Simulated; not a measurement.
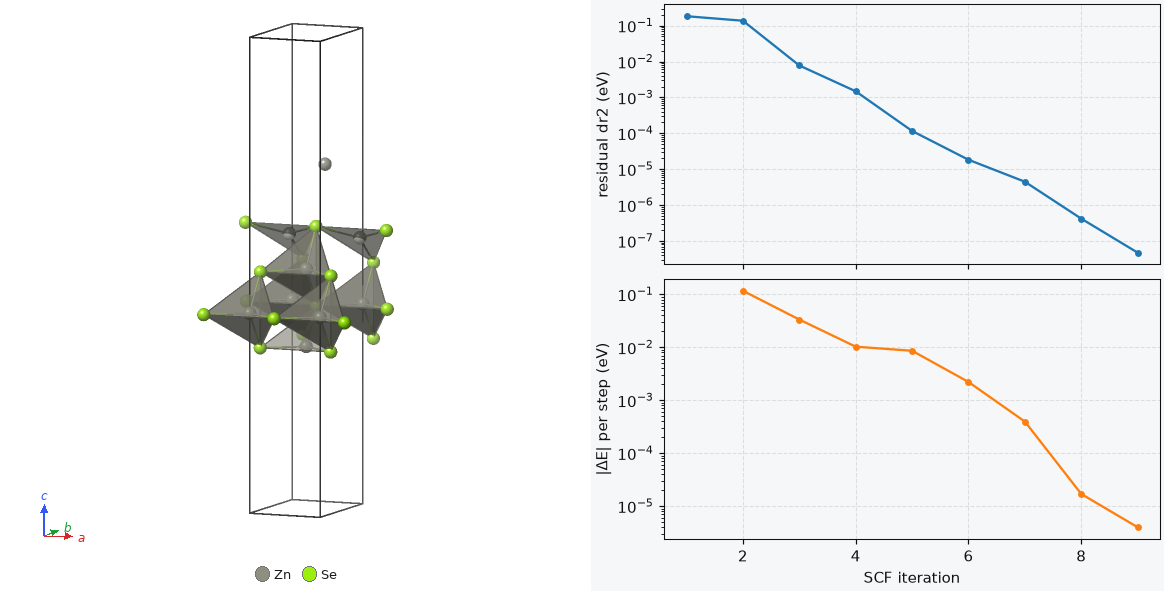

Beside the plot: the structure.

The plot shows the SCF iterations of a calculation: density residual dr2, step-to-step change of the Harris–Foulkes energy. The starting density is a sum of atomic densities corrected by a trained network.

Zn₅Se₄ (slab, 9 atoms in the cell), run with an electronic-structure code.

```
crystal:
  lattice:
    - [3.9832742834, 0.0, 0.0]
    - [0.0, 5.6332005142, 0.0]
    - [0.0, 0.0, 24.9749114251]
  atoms:
    - { symbol: Zn, position: [0.5, 0.5, 0.3403415474] }
    - { symbol: Se, position: [0.0, 0.25, 0.3403415474] }
    - { symbol: Zn, position: [0.0, 0.0, 0.4200870611] }
    - { symbol: Se, position: [0.5, 0.75, 0.4200870611] }
    - { symbol: Zn, position: [0.5, 0.5037118253, 0.5030939648] }
    - { symbol: Se, position: [0.0, 0.2545580857, 0.4997277091] }
    - { symbol: Zn, position: [0.0, -0.068322619, 0.5608933426] }
    - { symbol: Se, position: [0.5, 0.7302282294, 0.5860469351] }
    - { symbol: Zn, position: [0.5, 0.9429970157, 0.7107240902] }
basis:
  ecutwfc: 420
  ecutrho_ratio: 1
kpoints:
  mp_grid: { grid: [7, 5, 1] }
hamiltonian:
  xc: pbesol
scf:
  occupations: { method: gaussian, width: 0.05 }
  max_iter: 75
output:
  forces: true
  eigenvalues: true
efield:
  axis: 3
  dipole_correction: true
  ramp_width: 0.04
```

Run as:
```bash
dft run input.yaml --threads 4 --pin off --max-ram 10240MiB --backend cpu --events-out ev --progress --plain --runs-dir out
```

Q: Was self-consistency reached?

A: The run converged; it took 9 iterations. The residual falls at every step. From the first spectrum the program read the system as an insulator and chose the Resta preconditioner.

Q: Is anything amiss with this input?

A: The input holds an odd setting (a density cutoff under four times that of the waves). The SCF closed; whether the result suffers isn't judged here.

Cost: the run behind this (9 atoms in its input) took 17 s on 4 threads of Arm Neoverse V1, with a peak memory of 1.2 GiB. The host was shared, so the time is rough. The program was a development build.
